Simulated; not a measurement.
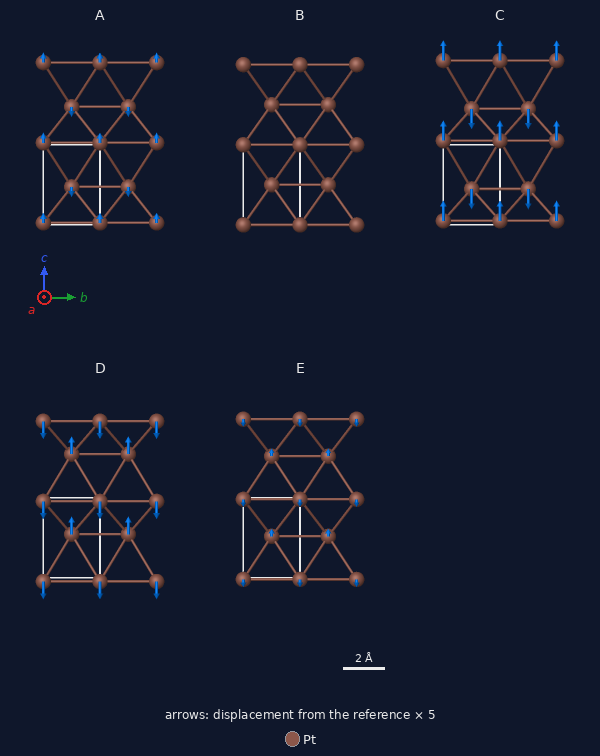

Energy scan for a crystal of Pt (Fm-3m), in which a normal mode of wave vector (0, 1/2, 1/2) of the primitive cell, folded into a doubled cell, is frozen in with the cell fixed, the amplitude being the largest displacement of an atom. The picture is a ball-and-stick view of the cell of the calculation, repeated 3 × 2 × 2 with one cell outlined, seen along the a axis. Blue arrows: displacements from the reference.

All numbers below come from DFT PBEsol, scalar-relativistic, plane waves, PAW. Settings: plane-wave cutoff 420 eV; k-point mesh 18 × 18 × 12; occupations gaussian; smearing width 0.15 eV; no spin polarisation. Energies (free energies at the smearing named) are counted from the cell as listed in its source, which wasn't relaxed.

**Order these geometries by energy, lowest first.**

Lowest first: B (the amplitude 0.00 Å, 0 meV/cell), E (the amplitude 0.075 Å, 153 meV/cell), A (the amplitude −0.10 Å, 274 meV/cell), D (the amplitude 0.175 Å, 863 meV/cell), C (the amplitude −0.20 Å, 1140 meV/cell). Over the whole scan: the harmonic wavenumber of the mode is 194 cm⁻¹, a stable vibration. The lowest computed point lies at the amplitude 0.00 Å (0 meV/cell). The well is symmetric. At the highest point the shortest interatomic distance is 2.50 Å, against 2.77 Å in the reference. The distortion takes the space group from Fm-3m to P4/nmm.

Wall time of the runs, where recorded: PBEsol single point (8 runs, 2 atoms), 4.8 to 7.2 s each; PBEsol phonon run, 31 s. They ran on 2 threads of Arm Neoverse V2. Launch command: `dft run input.yaml --threads 2 --pin off --max-ram 5120MiB --backend cpu --events-out ev --progress --plain --runs-dir out`. Each time covers all that its run computed. The hosts were shared, and the program was a development build.
